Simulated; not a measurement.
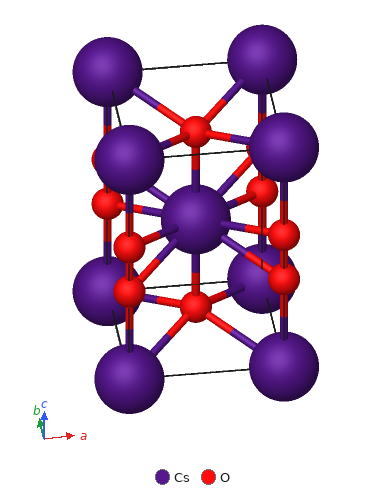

Structure drawing (ball-and-stick), viewed from a general direction. The wireframe shows the conventional unit cell.

Connected in the drawing: Cs–O up to 3.27 Å, O–O up to 1.53 Å (cut-off distances).

The composition is CsO$_{2}$.

Q: Describe the environment of the Cs atoms.

A: Ten O.

Q: Describe the connectivity.

A: With all bonds counted the structure is a three-dimensional framework. Leaving out the bonds to Cs, what remains is separate O2 groups.

The structure comes from a structure as deposited in the Crystallography Open Database. It was relaxed with DFT PBEsol, scalar-relativistic, plane waves, PAW under a constraint or pressure on the cell, so some stress remains.

At this level of theory the run's own cell isn't at rest (compressed, at 20 GPa), so its distances can differ from those at equilibrium, the more so the softer the solid.

Run time: the run behind this (3 atoms in its input) took 4.5 min on one thread of Arm Neoverse V2, with a peak memory of 0.69 GiB. The host was shared with other jobs. The program was a development build.
